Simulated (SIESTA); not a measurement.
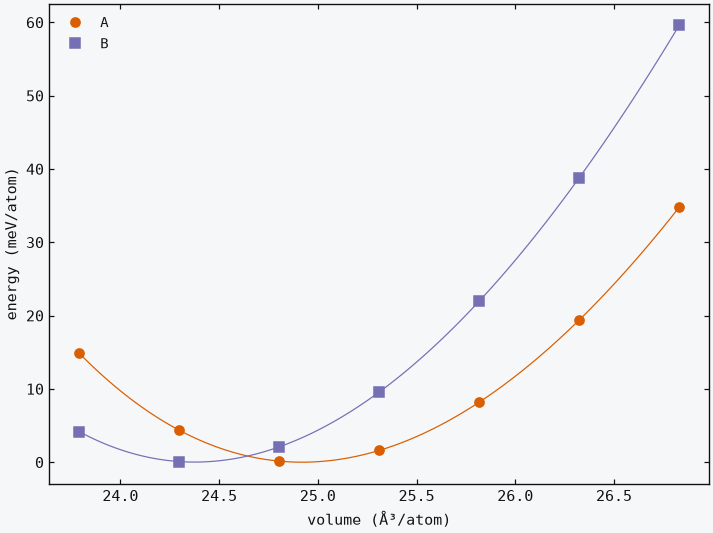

The figure compares two calculations of the energy against volume, each curve from its own zero. The first is for ZrSeS, space group P3m1 (No. 156).

The cell holds 3 atoms.

Method: DFT in numerical atomic orbitals with pseudopotentials, no spin polarisation; energies at scaled volumes of the given cell, shape and fractions fixed, counted from the fit's minimum, third-order Birch-Murnaghan fit (SIESTA 5.4.2). Level: PBEsol.

- k mesh: 8×8×5
- occupations: Fermi–Dirac
- smearing width: 0.05 eV
- potentials: PseudoDojo 0.4 standard, converted to PSML, two zetas on semicore shells
- program settings: basis DZP, mesh cutoff 800 Ry

In the second, the level changes from PBEsol to LDA.

**Which of A and B is the second calculation, and what did the change do?**

B. The equilibrium volume falls from 24.92 to 24.38 Å³/atom (−2.2 %) and the bulk modulus rises from 86.2 to 91.1 GPa (+5.7 %).

For both, limits of the calculation: mulliken charges of long orbitals; the atomic fractions, and in a volume scan the shape, are frozen while scaling, which makes layered, chain and framework solids too stiff.

V0 and the bulk modulus come from third-order Birch–Murnaghan fits.

Wall time of the runs with 3 atoms in the input: PBEsol single point (7 runs), 57 to 61 s each; LDA single point (7 runs), 65 to 73 s each; PBEsol equation of state, 6.9 min; LDA equation of state, 8 min. They ran on one thread of Arm Neoverse V1 or Arm Neoverse V2. Each time covers all that its run computed. The hosts were shared with other jobs, which can slow a run.
